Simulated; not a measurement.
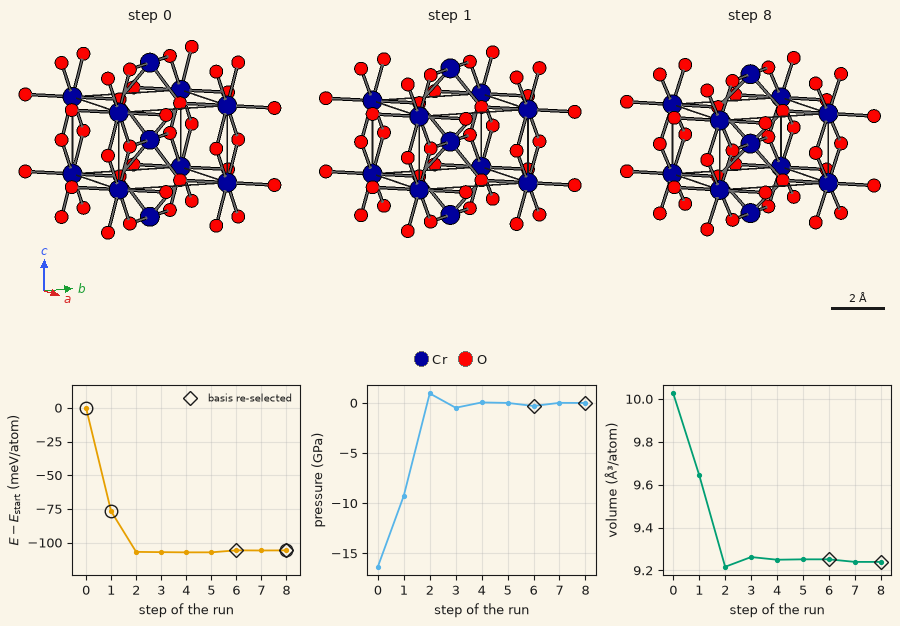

Frames of a relaxation of solid CrO$_{2}$ (set up in Pnnm), marked on the history of the run. A ball-and-stick model of the cell of the calculation, seen slightly off an axis.

Case: no spin polarisation.

These are results of an electronic-structure code, DFT PBE, scalar-relativistic, plane waves, PAW, not measurements. (plane-wave cutoff 420 eV; k-point mesh 8 × 8 × 12; occupations gaussian; smearing width 0.1 eV; no spin polarisation; cell and atoms relaxed; force threshold 0.01 eV/Å; at most 60 steps)

What happens along the run?

After 6 accepted moves (8 points after the start) the energy has fallen by 106 meV per atom. Largest force component: 0.15 eV/Å at the start, 0.00031 eV/Å at the end. The pressure goes from −16.33 to 0.00 GPa. At 2 points the geometry stayed and the basis and grid were re-selected for the new cell (energy shift of 1.5 meV per atom at most each time). The largest moves relative to the cell, 0.080 Å, are those of O atoms. Cr stays in place. Cell: a 4.448 → 4.537 Å (+2.0 %), b 4.529 → 4.538 Å (+0.2 %), c 2.986 → 2.692 Å (−9.8 %). Volume −7.8 %. Near-neighbour distances that change, for instance: Cr–Cr 2.986 → 2.692 Å, Cr–O 1.953 → 1.894 Å, Cr–O 1.916 → 1.877 Å. Bond angles that change, for instance: O–Cr–O 80.3° → 89.4°, O–Cr–O 99.7° → 90.6°, Cr–O–Cr 99.7° → 90.6°. The space group (tolerance 0.01 Å) goes from Pnnm (No. 58) to P4_2/mnm (No. 136). Energy changes below include the shifts from bases selected anew. From step 0 to 1: O atoms move most (0.03 Å), volume −3.8 %, energy −76.7 meV per atom. From step 1 to 8: O atoms move most (0.06 Å), volume −4.2 %, energy −29.0 meV per atom.

| step | E − E(0), meV/atom | largest force component, eV/Å | pressure, GPa | volume, Å³/atom | note |
| --- | --- | --- | --- | --- | --- |
| 0 | 0.00 | 0.1516 | -16.33 | 10.026 |  |
| 1 | -76.66 | 0.0643 | -9.25 | 9.645 |  |
| 2 | -106.81 | 0.0489 | 0.95 | 9.217 |  |
| 3 | -107.00 | 0.0417 | -0.48 | 9.262 |  |
| 4 | -107.15 | 0.0016 | 0.05 | 9.250 |  |
| 5 | -107.14 | 0.0002 | 0.00 | 9.252 |  |
| 6 | -105.66 | 0.0004 | -0.30 | 9.252 | same geometry, new basis |
| 7 | -105.77 | 0.0003 | 0.01 | 9.240 |  |
| 8 | -105.69 | 0.0003 | 0.00 | 9.240 | same geometry, new basis |

Timing: the PBE cell relaxation behind this (6 atoms in its input) took 2.9 min of wall time on one thread of Arm Neoverse V1, with a peak memory of 0.52 GiB. Launch command: `dft run input.yaml --threads 1 --pin off --max-ram 2560MiB --backend cpu --events-out ev --progress --plain --runs-dir out`. The host was shared with other jobs. The program was a development build.
